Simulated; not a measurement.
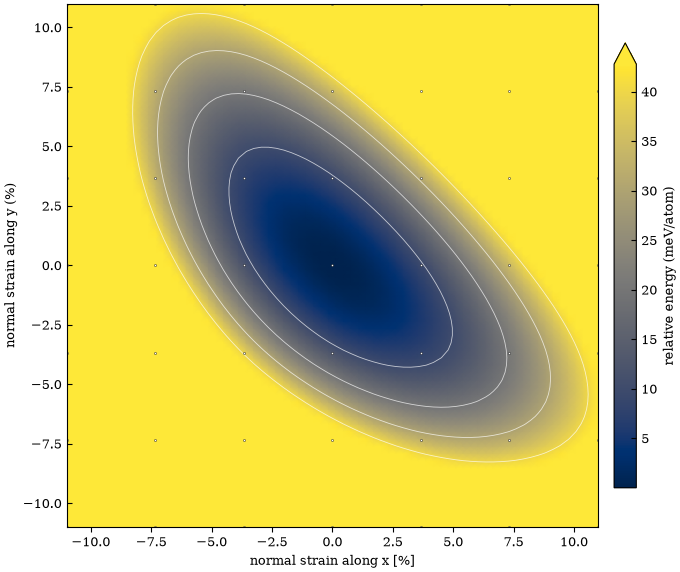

AlNi (P4/mmm, No. 123; 2 atoms in the cell). 
- The energy is mapped over two homogeneous strains.
- Coordinates scanned: (1) normal strain along x; (2) normal strain along y.
- Nothing is relaxed (symmetry fixes all fractional coordinates).
- The grid has 7 × 7 points; 28 points were computed and 21 follow by symmetry.
- Energies: meV/atom, counted from the lowest grid point.
- The runs have no spin polarisation; a magnetic state may lie lower.
- Theory: DFT PBE, scalar-relativistic, plane waves, PAW. Settings: cutoff 520 eV, k-mesh 16×16×16, gaussian smearing 0.15 eV, no spin polarisation.

The picture shows a smooth colour map with a few white contour lines, dots at the grid points, one colour for all values above the top of the scale. Between grid points the surface is interpolated.

Where is the minimum, and how stiff is the crystal against these two strains (in GPa)?

Answer. The interpolated minimum is at 0.0 % and 0.0 %. Divided by the cell volume of 24.2 Å³, the second derivatives of the energy there are about 210 GPa along the first strain and 210 GPa along the second, with a cross term of about 134 GPa (clamped ions). Round the minimum the valley is strongly tilted: raising normal strain along x shifts the best value of normal strain along y downwards (coupling k₁₂/√(k₁₁k₂₂) about 0.6).

PAW datasets: the set soft_1.

Timing: the run behind this (2 atoms in its input) took 13 min on 2 threads of Arm Neoverse N1. The command was `dft run input.yaml --threads 2 --pin off --max-ram 4096MiB --backend cpu --events-out ev --progress --plain --runs-dir out`. The host was shared with other jobs. The program was a development build.
